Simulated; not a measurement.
## Al₈BN₈: molecular dynamics (part 1 of 5)

The run: molecular dynamics of Al₈BN₈ (defect cell, 17 atoms in the cell). Method and program: DFT PBE, scalar-relativistic, plane waves, PAW, PAW set soft_1, no spin polarisation.

The structure derives from an entry of the Crystallography Open Database. One setting was made poor on purpose. It belongs to a series of runs on one base structure; here: dynamics from the last frame of the run before.

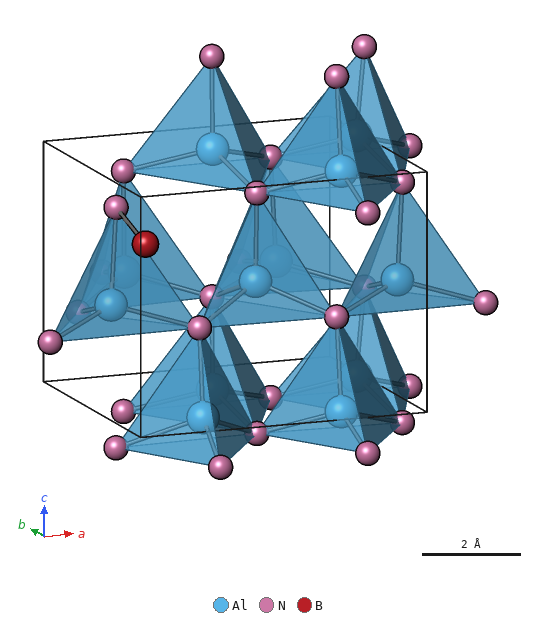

*The input geometry (polyhedral view of the cell of the calculation, seen slightly off an axis; polyhedra are completed across the faces of the cell).*

**Summary**

| quantity | value |
| --- | --- |
| outcome | finished |
| mean temperature over the second half | 1400 K |
| trajectory | 200 steps, 200 fs |
| ensemble | nve |
| temperature in the input | 1260.0 K |
| time step | 1 fs |
| electrons treated | 67 |
| potential energy (free energy of the electrons) (last step) | −7541.7390 eV |
| Fermi energy (last step) | 10.593 eV |
| largest force (length of the vector) (last step) | 4.243 eV/Å |
| hardware | 1 thread of Arm Neoverse V1, 24 GiB of memory available, shared host |
| wall time | 15 min |
| peak memory | 0.43 GiB |

**Remarks**

Notes on the run: the SCF threshold is loose for the printed forces. A deliberately poor setting: loose scf. The cell holds an odd number of electrons but the run has no spin polarisation. So short a trajectory is not equilibrated.

**Input file**
```yaml
crystal:
  lattice:
    - [-3.144, -5.445568, 0.0]
    - [4.716, -2.722784, 0.0]
    - [0.0, 0.0, 5.046]
  atoms:
    - { symbol: Al, position: [0.47396265, 0.65629294, -0.00233949] }
    - { symbol: Al, position: [0.52066383, 0.35275982, 0.51336703] }
    - { symbol: "N", position: [0.47900683, 0.67936942, 0.37714889] }
    - { symbol: "N", position: [0.51501637, 0.32138214, 0.88812832] }
    - { symbol: Al, position: [0.2739489, 0.16506549, 0.01614666] }
    - { symbol: Al, position: [0.23177113, 0.85185451, 0.46672177] }
    - { symbol: "N", position: [0.27535228, 0.20670922, 0.37864779] }
    - { symbol: "N", position: [0.23607298, 0.87270746, 0.88099754] }
    - { symbol: Al, position: [-0.02246377, 0.66417873, -0.00137107] }
    - { symbol: Al, position: [0.00141182, 0.30888737, 0.47968853] }
    - { symbol: "N", position: [-0.00093572, 0.64142625, 0.37182147] }
    - { symbol: "N", position: [0.03211127, 0.34789163, 0.87286991] }
    - { symbol: Al, position: [0.74397633, 0.12683858, 0.00049928] }
    - { symbol: Al, position: [0.75189933, 0.82299622, 0.4631727] }
    - { symbol: "N", position: [0.74185616, 0.16996269, 0.38412293] }
    - { symbol: "N", position: [0.72910824, 0.81067071, 0.90143894] }
    - { symbol: B, position: [0.03212018, 0.04554817, 0.7904223] }
basis:
  ecutwfc: 420.0
kpoints:
  mp_grid: { grid: [3, 3, 3] }
hamiltonian:
  xc: pbe
  pseudopotentials: { kind: paw, paw: { folder: soft_1 } }
scf:
  occupations: { method: fermi_dirac, width: 0.1 }
  lower_state_search: "off"
  convergence: { dr2_threshold: 0.1 }
  max_iter: 52
md:
  timestep: 1
  n_steps: 200
  ensemble: nve
  temperature: 1260.0
  initial_velocities: maxwell_boltzmann
  seed: 395449
```

Run as:
```bash
dft run input.yaml --threads 1 --pin off --max-ram 3072MiB --backend cpu --events-out ev --progress --plain --runs-dir out
```

**Output**
```
Warning: md: disabling space-group detection — thermal motion breaks the input geometry's symmetry, so no spatial operation reduces the k-mesh or symmetrises the density; time reversal is kept, so that k and −k are solved as one point where they differ and the mesh holds both, and exact exchange and, on two spinor components, a DFT+U term hold to it where the run has them: on two components no moment then forms, and a state that bears one, which a typed moment (crystal.atoms[].spin; refused beside efield: under a hybrid functional) reaches, can lie lower, under hf by electronvolts; crystal.symmetry.detect: false (a key that needs symmetry detection or time reversal refuses this as the deck is read) with time_reversal: false beside it drops time reversal too
Warning: scf.convergence.dr2_threshold = 1e-1 eV is looser than this run's default, which is 1e-7 eV or tighter. The error in the forces grows as the threshold's square root, so leave the key out unless less accurate forces are enough
Engine: dft, aarch64-unknown-linux-gnu
Pseudopotentials: kind: paw
Pseudopotential: Al, paw, valence charge 3, recommended cutoff 420 eV (normal), [file]
Pseudopotential: N, paw, valence charge 5, recommended cutoff 420 eV (normal), [file]
Pseudopotential: B, paw, valence charge 3, recommended cutoff 420 eV (normal), [file]
Functional definition: PBE
  parameter kappa = 0.804
  parameter beta = 0.06672455060314922
  exchange = pbe_x(kappa = kappa, mu = beta*pi^2/3)
  correlation = pbe_c(beta = beta)
Crystal: 17 atoms, lattice volume = 172.784 Å³
Basis set: ecut = 420 eV, 3379 PW (Γ), exchange–correlation on 90×80×72 points (8 copies of the dense FFT grid, shifted against one another)
Bands: 51, of which v1, the nominal top of the filled ones, is band 34 counted from 1 (33 counted from 0)
Symmetry: 1 space group operations
k-points: 14 of 27 (time reversal used)
Non-local potential: Al, projectors of the file, l = 0: 2, l = 1: 2, l = 2: 1
Non-local potential: N, projectors of the file, l = 0: 2, l = 1: 2, l = 2: 1
Non-local potential: B, projectors of the file, l = 0: 2, l = 1: 2, l = 2: 1
PAW form: soft (Blöchl's): semilocal exchange-correlation on the pseudo side does not see the compensation charge
PAW one-centre angular grid: Al, 110 points (default); XC on 64 Gauss nodes
PAW one-centre angular grid: N, 110 points (default); XC on 64 Gauss nodes
PAW one-centre angular grid: B, 110 points (default); XC on 64 Gauss nodes
Initial density: superposition of atomic densities (chi_scale 0.1, normalization cell, long waves kept (reshape's long-wave potential 0.09 eV rms))
Initial wavefunctions: pseudopotential atomic-orbital guess
Functional: x = pbe(κ = 0.804, μ = 0.2195149727645171), c = pbe(β = 0.06672455060314922)
SCF iter   1: F=—  HF=-7552.766635 eV  |F-HF|=—  |Δ(HF+E_count)|=         —  Δρ=1.30e-1  dr2=3.79e1  ethr=3.10e-3  ⟨swp⟩=6.1  Hψ=3182  notcnv=0  defer=31
preconditioner: auto → Kerker (q_TF=auto, 2.330 Å⁻¹)  [metal: Δε(μ)=0.042 eV  Ē_g=13.712 eV  σ=0.100 eV  W_gap=0.10  n_scr=34 (ndim 8)  ℏωp=23.1 eV  f_vac=0.000  D(μ)=3.99/eV (n_scr^D=28)]
SCF iter   2: F=—  HF=-7542.903544 eV  |F-HF|=—  |Δ(HF+E_count)|=    9.86e0  Δρ=4.97e-2  dr2=5.60e0  ethr=3.10e-3  ⟨swp⟩=3.0  Hψ=1488  notcnv=0  defer=145
SCF iter   3: F=—  HF=-7541.564750 eV  |F-HF|=—  |Δ(HF+E_count)|=    1.34e0  Δρ=2.30e-2  dr2=1.14e0  ethr=3.10e-3  ⟨swp⟩=3.1  Hψ=1273  notcnv=0  defer=139
SCF iter   4: F=—  HF=-7541.339357 eV  |F-HF|=—  |Δ(HF+E_count)|=   2.25e-1  Δρ=4.19e-3  dr2=5.66e-2  ethr=1.71e-3  ⟨swp⟩=2.9  Hψ=1048  notcnv=0  defer=111
SCF iter   5: F=-7541.327461 eV  HF=-7541.339686 eV  |F-HF|=1.22e-2  |Δ(HF+E_count)|=   3.29e-4  Δρ=2.54e-3  dr2=1.69e-2  ethr=8.45e-5  ⟨swp⟩=3.0  Hψ=1719  notcnv=0
WARN: F and its Harris–Foulkes estimate disagree by 1.22e-2 eV at the final density (on a DFT+U run the figure also counts the on-site term, by absolute value) — the energy may not be reliable. Consider tightening scf.convergence.
SCF 1 converged in 5 iterations: F = -7541.327461 eV  dr2 = 1.69e-2
  greatest PAW one-centre occupation: 0.806 electrons in one spin orbital (limit 2), on the N atom at site 15 (counted from 0), in its partial waves of l = 0
md step     0: t =     0.00 fs  T =  1260.0 K  F+E_penalty+E_count = -7541.32746086 eV  E_kin = 2.605882 eV  conserved = -7538.72157928 eV  (5 SCF iters)
Initial density: handed on by an earlier stage of this run
Initial wavefunctions: those handed on with the density
iter 1 solved again at ethr=5.70e-5 eV; its pass at ethr=3.10e-3 eV (dr2=3.82e-2 eV) is discarded
SCF iter   1: F=—  HF=-7541.311919 eV  |F-HF|=—  |Δ(HF+E_count)|=         —  Δρ=4.16e-3  dr2=3.60e-2  ethr=5.70e-5  ⟨swp⟩=2.4  Hψ=3150  notcnv=0
preconditioner: auto → Kerker (q_TF=auto, 2.330 Å⁻¹)  [metal: Δε(μ)=0.075 eV  Ē_g=12.730 eV  σ=0.100 eV  W_gap=0.19  n_scr=34 (ndim 8)  ℏωp=23.1 eV  f_vac=0.000  D(μ)=3.27/eV (n_scr^D=18)]
SCF iter   2: F=-7541.301071 eV  HF=-7541.305446 eV  |F-HF|=4.38e-3  |Δ(HF+E_count)|=   6.47e-3  Δρ=1.75e-3  dr2=8.42e-3  ethr=5.37e-5  ⟨swp⟩=3.0  Hψ=1717  notcnv=0
SCF 2 converged in 2 iterations: F = -7541.301071 eV  dr2 = 8.42e-3
  greatest PAW one-centre occupation: 0.805 electrons in one spin orbital (limit 2), on the N atom at site 15 (counted from 0), in its partial waves of l = 0
md step     1: t =     1.00 fs  T =  1245.3 K  F+E_penalty+E_count = -7541.30107059 eV  E_kin = 2.575400 eV  conserved = -7538.72567055 eV  (2 SCF iters)
[... from here on the SCF iterations and repeated set-up lines of each step are left out, up to the last step ...]
SCF 3 converged in 2 iterations: F = -7541.266632 eV  dr2 = 1.39e-2
md step     2: t =     2.00 fs  T =  1232.2 K  F+E_penalty+E_count = -7541.26663174 eV  E_kin = 2.548450 eV  conserved = -7538.71818193 eV  (2 SCF iters)
SCF 4 converged in 2 iterations: F = -7541.234143 eV  dr2 = 1.94e-2
md step     3: t =     3.00 fs  T =  1221.3 K  F+E_penalty+E_count = -7541.23414291 eV  E_kin = 2.525780 eV  conserved = -7538.70836252 eV  (2 SCF iters)
md step     4: t =     4.00 fs  T =  1212.1 K  F+E_penalty+E_count = -7541.20432930 eV  E_kin = 2.506777 eV  conserved = -7538.69755185 eV  (2 SCF iters)
md step     5: t =     5.00 fs  T =  1202.9 K  F+E_penalty+E_count = -7541.18112132 eV  E_kin = 2.487758 eV  conserved = -7538.69336312 eV  (2 SCF iters)
md step     6: t =     6.00 fs  T =  1190.9 K  F+E_penalty+E_count = -7541.15676214 eV  E_kin = 2.463054 eV  conserved = -7538.69370797 eV  (2 SCF iters)
md step     7: t =     7.00 fs  T =  1174.9 K  F+E_penalty+E_count = -7541.12394419 eV  E_kin = 2.429898 eV  conserved = -7538.69404610 eV  (2 SCF iters)
md step     8: t =     8.00 fs  T =  1155.4 K  F+E_penalty+E_count = -7541.08716863 eV  E_kin = 2.389576 eV  conserved = -7538.69759217 eV  (2 SCF iters)
md step     9: t =     9.00 fs  T =  1134.7 K  F+E_penalty+E_count = -7541.05073786 eV  E_kin = 2.346712 eV  conserved = -7538.70402620 eV  (2 SCF iters)
md step    10: t =    10.00 fs  T =  1113.5 K  F+E_penalty+E_count = -7541.00298491 eV  E_kin = 2.302953 eV  conserved = -7538.70003165 eV  (2 SCF iters)
md step    11: t =    11.00 fs  T =  1090.2 K  F+E_penalty+E_count = -7540.95032494 eV  E_kin = 2.254628 eV  conserved = -7538.69569661 eV  (2 SCF iters)
md step    12: t =    12.00 fs  T =  1063.1 K  F+E_penalty+E_count = -7540.89356760 eV  E_kin = 2.198653 eV  conserved = -7538.69491500 eV  (2 SCF iters)
md step    13: t =    13.00 fs  T =  1033.0 K  F+E_penalty+E_count = -7540.83218572 eV  E_kin = 2.136370 eV  conserved = -7538.69581535 eV  (2 SCF iters)
md step    14: t =    14.00 fs  T =  1002.7 K  F+E_penalty+E_count = -7540.77290864 eV  E_kin = 2.073791 eV  conserved = -7538.69911759 eV  (2 SCF iters)
md step    15: t =    15.00 fs  T =   976.1 K  F+E_penalty+E_count = -7540.72262596 eV  E_kin = 2.018687 eV  conserved = -7538.70393941 eV  (2 SCF iters)
md step    16: t =    16.00 fs  T =   956.4 K  F+E_penalty+E_count = -7540.68449559 eV  E_kin = 1.977933 eV  conserved = -7538.70656237 eV  (2 SCF iters)
md step    17: t =    17.00 fs  T =   944.9 K  F+E_penalty+E_count = -7540.65741636 eV  E_kin = 1.954136 eV  conserved = -7538.70328065 eV  (2 SCF iters)
md step    18: t =    18.00 fs  T =   940.4 K  F+E_penalty+E_count = -7540.64556100 eV  E_kin = 1.944953 eV  conserved = -7538.70060818 eV  (2 SCF iters)
md step    19: t =    19.00 fs  T =   941.2 K  F+E_penalty+E_count = -7540.64702508 eV  E_kin = 1.946623 eV  conserved = -7538.70040257 eV  (2 SCF iters)
md step    20: t =    20.00 fs  T =   947.7 K  F+E_penalty+E_count = -7540.65848389 eV  E_kin = 1.960082 eV  conserved = -7538.69840167 eV  (2 SCF iters)
md step    21: t =    21.00 fs  T =   959.7 K  F+E_penalty+E_count = -7540.67617017 eV  E_kin = 1.984906 eV  conserved = -7538.69126369 eV  (2 SCF iters)
md step    22: t =    22.00 fs  T =   973.9 K  F+E_penalty+E_count = -7540.70062797 eV  E_kin = 2.014263 eV  conserved = -7538.68636480 eV  (2 SCF iters)
md step    23: t =    23.00 fs  T =   987.2 K  F+E_penalty+E_count = -7540.72758751 eV  E_kin = 2.041781 eV  conserved = -7538.68580672 eV  (2 SCF iters)
md step    24: t =    24.00 fs  T =   998.3 K  F+E_penalty+E_count = -7540.75037071 eV  E_kin = 2.064552 eV  conserved = -7538.68581871 eV  (2 SCF iters)
md step    25: t =    25.00 fs  T =  1008.1 K  F+E_penalty+E_count = -7540.77200673 eV  E_kin = 2.084992 eV  conserved = -7538.68701435 eV  (2 SCF iters)
md step    26: t =    26.00 fs  T =  1019.6 K  F+E_penalty+E_count = -7540.80003132 eV  E_kin = 2.108598 eV  conserved = -7538.69143292 eV  (2 SCF iters)
md step    27: t =    27.00 fs  T =  1034.8 K  F+E_penalty+E_count = -7540.83507750 eV  E_kin = 2.140074 eV  conserved = -7538.69500352 eV  (2 SCF iters)
md step    28: t =    28.00 fs  T =  1054.5 K  F+E_penalty+E_count = -7540.87415916 eV  E_kin = 2.180887 eV  conserved = -7538.69327243 eV  (2 SCF iters)
md step    29: t =    29.00 fs  T =  1078.6 K  F+E_penalty+E_count = -7540.92097044 eV  E_kin = 2.230808 eV  conserved = -7538.69016199 eV  (2 SCF iters)
md step    30: t =    30.00 fs  T =  1106.5 K  F+E_penalty+E_count = -7540.97314263 eV  E_kin = 2.288518 eV  conserved = -7538.68462445 eV  (2 SCF iters)
md step    31: t =    31.00 fs  T =  1135.6 K  F+E_penalty+E_count = -7541.03044651 eV  E_kin = 2.348658 eV  conserved = -7538.68178806 eV  (2 SCF iters)
md step    32: t =    32.00 fs  T =  1162.2 K  F+E_penalty+E_count = -7541.08525155 eV  E_kin = 2.403650 eV  conserved = -7538.68160154 eV  (2 SCF iters)
md step    33: t =    33.00 fs  T =  1183.5 K  F+E_penalty+E_count = -7541.12995565 eV  E_kin = 2.447687 eV  conserved = -7538.68226823 eV  (2 SCF iters)
md step    34: t =    34.00 fs  T =  1198.3 K  F+E_penalty+E_count = -7541.16434142 eV  E_kin = 2.478309 eV  conserved = -7538.68603246 eV  (2 SCF iters)
md step    35: t =    35.00 fs  T =  1206.5 K  F+E_penalty+E_count = -7541.18620015 eV  E_kin = 2.495160 eV  conserved = -7538.69104016 eV  (2 SCF iters)
md step    36: t =    36.00 fs  T =  1207.9 K  F+E_penalty+E_count = -7541.18955337 eV  E_kin = 2.498098 eV  conserved = -7538.69145519 eV  (2 SCF iters)
md step    37: t =    37.00 fs  T =  1202.6 K  F+E_penalty+E_count = -7541.17482496 eV  E_kin = 2.487092 eV  conserved = -7538.68773304 eV  (2 SCF iters)
md step    38: t =    38.00 fs  T =  1190.3 K  F+E_penalty+E_count = -7541.14451874 eV  E_kin = 2.461747 eV  conserved = -7538.68277143 eV  (2 SCF iters)
md step    39: t =    39.00 fs  T =  1170.4 K  F+E_penalty+E_count = -7541.10101515 eV  E_kin = 2.420672 eV  conserved = -7538.68034336 eV  (2 SCF iters)
md step    40: t =    40.00 fs  T =  1145.1 K  F+E_penalty+E_count = -7541.04286540 eV  E_kin = 2.368282 eV  conserved = -7538.67458365 eV  (2 SCF iters)
md step    41: t =    41.00 fs  T =  1116.9 K  F+E_penalty+E_count = -7540.97528217 eV  E_kin = 2.309910 eV  conserved = -7538.66537264 eV  (2 SCF iters)
md step    42: t =    42.00 fs  T =  1085.6 K  F+E_penalty+E_count = -7540.90460724 eV  E_kin = 2.245132 eV  conserved = -7538.65947532 eV  (2 SCF iters)
md step    43: t =    43.00 fs  T =  1050.5 K  F+E_penalty+E_count = -7540.83090694 eV  E_kin = 2.172573 eV  conserved = -7538.65833381 eV  (2 SCF iters)
md step    44: t =    44.00 fs  T =  1012.1 K  F+E_penalty+E_count = -7540.75210987 eV  E_kin = 2.093270 eV  conserved = -7538.65884031 eV  (2 SCF iters)
md step    45: t =    45.00 fs  T =   972.9 K  F+E_penalty+E_count = -7540.67435674 eV  E_kin = 2.012186 eV  conserved = -7538.66217103 eV  (2 SCF iters)
md step    46: t =    46.00 fs  T =   936.1 K  F+E_penalty+E_count = -7540.60365000 eV  E_kin = 1.936018 eV  conserved = -7538.66763248 eV  (2 SCF iters)
md step    47: t =    47.00 fs  T =   904.3 K  F+E_penalty+E_count = -7540.54000702 eV  E_kin = 1.870221 eV  conserved = -7538.66978577 eV  (2 SCF iters)
md step    48: t =    48.00 fs  T =   878.1 K  F+E_penalty+E_count = -7540.48228396 eV  E_kin = 1.816111 eV  conserved = -7538.66617322 eV  (2 SCF iters)
md step    49: t =    49.00 fs  T =   856.2 K  F+E_penalty+E_count = -7540.43395644 eV  E_kin = 1.770814 eV  conserved = -7538.66314281 eV  (2 SCF iters)
md step    50: t =    50.00 fs  T =   839.0 K  F+E_penalty+E_count = -7540.39177967 eV  E_kin = 1.735102 eV  conserved = -7538.65667725 eV  (2 SCF iters)
md step    51: t =    51.00 fs  T =   826.9 K  F+E_penalty+E_count = -7540.35733436 eV  E_kin = 1.710107 eV  conserved = -7538.64722739 eV  (2 SCF iters)
md step    52: t =    52.00 fs  T =   818.1 K  F+E_penalty+E_count = -7540.33332609 eV  E_kin = 1.691912 eV  conserved = -7538.64141454 eV  (2 SCF iters)
md step    53: t =    53.00 fs  T =   810.2 K  F+E_penalty+E_count = -7540.31608730 eV  E_kin = 1.675652 eV  conserved = -7538.64043516 eV  (2 SCF iters)
md step    54: t =    54.00 fs  T =   802.2 K  F+E_penalty+E_count = -7540.29975219 eV  E_kin = 1.659040 eV  conserved = -7538.64071250 eV  (2 SCF iters)
md step    55: t =    55.00 fs  T =   795.2 K  F+E_penalty+E_count = -7540.28834438 eV  E_kin = 1.644592 eV  conserved = -7538.64375270 eV  (2 SCF iters)
md step    56: t =    56.00 fs  T =   791.9 K  F+E_penalty+E_count = -7540.28772991 eV  E_kin = 1.637742 eV  conserved = -7538.64998759 eV  (2 SCF iters)
md step    57: t =    57.00 fs  T =   794.5 K  F+E_penalty+E_count = -7540.29596453 eV  E_kin = 1.643056 eV  conserved = -7538.65290812 eV  (2 SCF iters)
md step    58: t =    58.00 fs  T =   803.8 K  F+E_penalty+E_count = -7540.31178037 eV  E_kin = 1.662408 eV  conserved = -7538.64937222 eV  (2 SCF iters)
md step    59: t =    59.00 fs  T =   819.6 K  F+E_penalty+E_count = -7540.33895283 eV  E_kin = 1.694970 eV  conserved = -7538.64398285 eV  (2 SCF iters)
md step    60: t =    60.00 fs  T =   841.7 K  F+E_penalty+E_count = -7540.37517330 eV  E_kin = 1.740693 eV  conserved = -7538.63448032 eV  (2 SCF iters)
md step    61: t =    61.00 fs  T =   870.2 K  F+E_penalty+E_count = -7540.42244661 eV  E_kin = 1.799668 eV  conserved = -7538.62277865 eV  (2 SCF iters)
md step    62: t =    62.00 fs  T =   902.9 K  F+E_penalty+E_count = -7540.48368749 eV  E_kin = 1.867257 eV  conserved = -7538.61643009 eV  (2 SCF iters)
md step    63: t =    63.00 fs  T =   936.5 K  F+E_penalty+E_count = -7540.55212911 eV  E_kin = 1.936753 eV  conserved = -7538.61537650 eV  (2 SCF iters)
```
